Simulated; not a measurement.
The structure in question:

```
Mg O
1.0
     3.15691    0.00000    0.00000
    -1.57846    2.73397    0.00000
     0.00000    0.00000   10.35166
Mg O
3 6
Direct
  0.00000 0.00000 0.00000
  0.66667 0.33333 0.33333
  0.33333 0.66667 0.66667
  0.66667 0.33333 0.76353
  0.66667 0.33333 0.90313
  0.33333 0.66667 0.09687
  0.33333 0.66667 0.23647
  0.00000 0.00000 0.43020
  0.00000 0.00000 0.56980
```

Q: Before looking at a picture, describe the arrangement of atoms.

A: The formula is MgO2. Its lattice is rhombohedral (trigonal R), its space group R-3m (No. 166). Counting shared atoms by their share gives 3 Mg, 6 O, or 9 atoms. The Mg atoms are each bonded to six O in a distorted octahedral arrangement at 2.08 Å. Each O is bonded to three Mg and one O in a distorted tetrahedral arrangement (2.08 Å to Mg, 1.45 Å to O). The bonds build a three-dimensional framework.

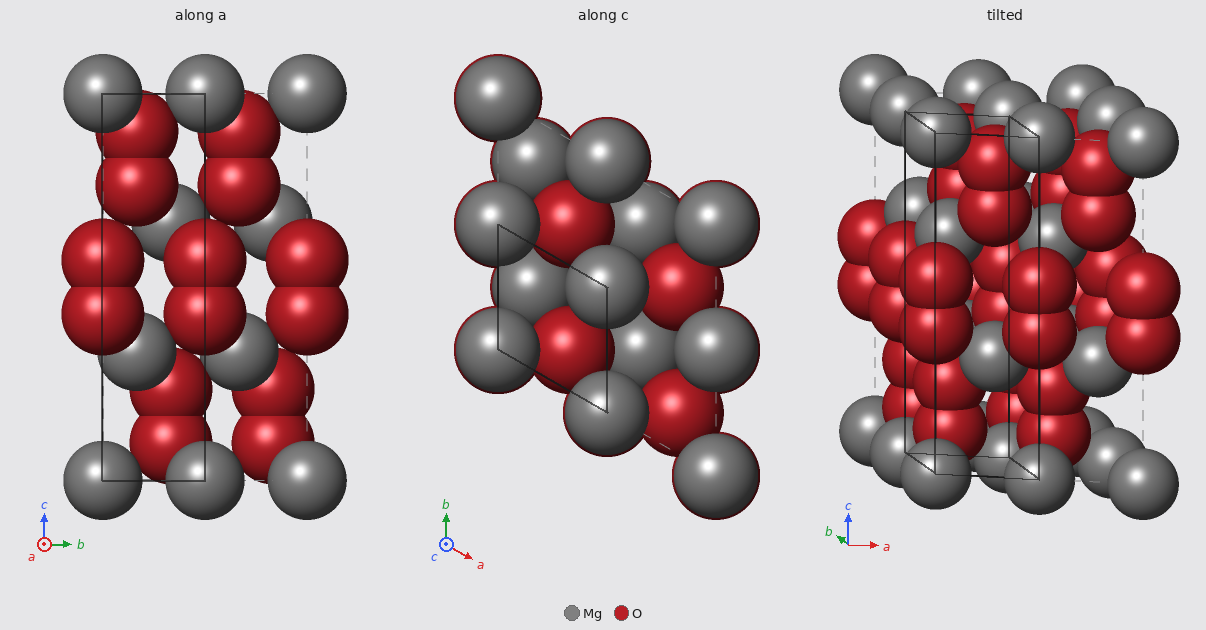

This space-filling model is shown along the a axis, along the c axis and slightly off an axis. A block of 2×2×1 cells is shown, with one conventional unit cell in solid outline. Colours: magnesium grey, oxygen red.

Its origin is a structure listed in the Materials Project. It is drawn as it came out of a relaxation with DFT, HSE06, plane waves, PAW.

The HSE06 relaxation behind this (3 atoms in its input) took 91 s of wall time on 2 threads of Arm Neoverse V1, with a peak memory of 0.92 GiB. Command: `dft run input.yaml --threads 2 --pin off --max-ram 2211MiB --backend cpu --events-out ev --progress --plain --runs-dir out`. The host was shared, and the program was a development build.
